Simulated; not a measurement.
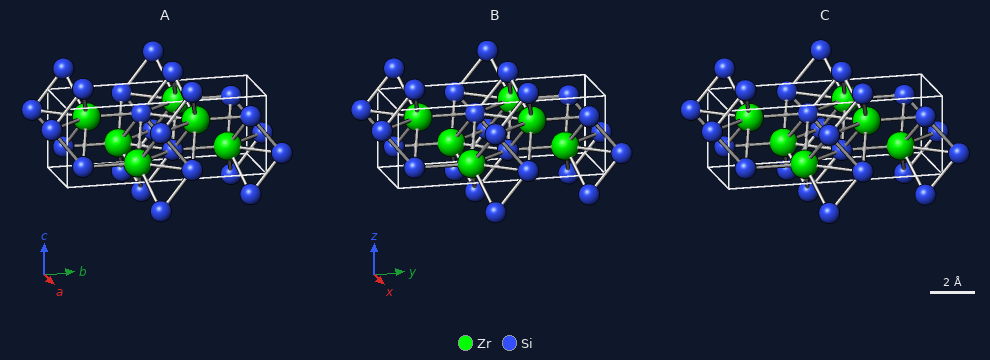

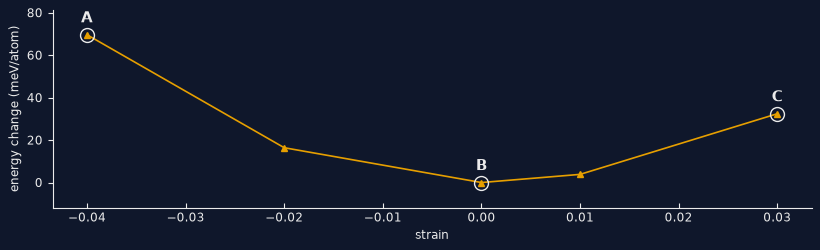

Energy scan for solid ZrSi (Cmcm), in which the cell is strained equally along x and y, with the atoms kept at their fractional coordinates. x, y and z are the Cartesian axes of the input. The lettered frames are marked on the plot. Style: ball-and-stick. Shown: the conventional cell (2 times the calculation's cell), repeated 1 × 1 × 1 with one cell outlined, slightly off an axis. Lengths and directions refer to the drawn axes.

Level of theory: DFT PBEsol, scalar-relativistic, plane waves, PAW. Settings: plane-wave cutoff 420 eV; k-point mesh 14 × 14 × 12; occupations gaussian; smearing width 0.15 eV; no spin polarisation. Energies (free energies at the smearing named) are counted from the relaxed crystal.

> What does the scan show?

The lowest computed point lies at the strain 0.00 (0.0 meV/atom). The curvature at zero strain, (1/V) d²E/dε², is about 730 GPa; it is C₁₁ + C₂₂ + 2C₁₂ with clamped ions. The distortion keeps the space group Cmcm. At the strain −0.04 the cell of the drawing goes a 3.730 → 3.581 Å, b 9.881 → 9.486 Å.

The computed points:

```
strain  energy change (meV/atom)
−0.040                      69.6
−0.020                      16.4
 0.000                       0.0
 0.010                       3.8
 0.030                      32.4
```

Cost: 5 of the runs behind this (PBEsol single point; inputs of 4 atoms) needed 27 to 33 s of wall time each (median 31 s), on one thread of Arm Neoverse V1. Launch command: `dft run input.yaml --threads 1 --pin off --max-ram 2560MiB --backend cpu --events-out ev --progress --plain --runs-dir out`. The hosts were shared, so the times are rough. The program was a development build.
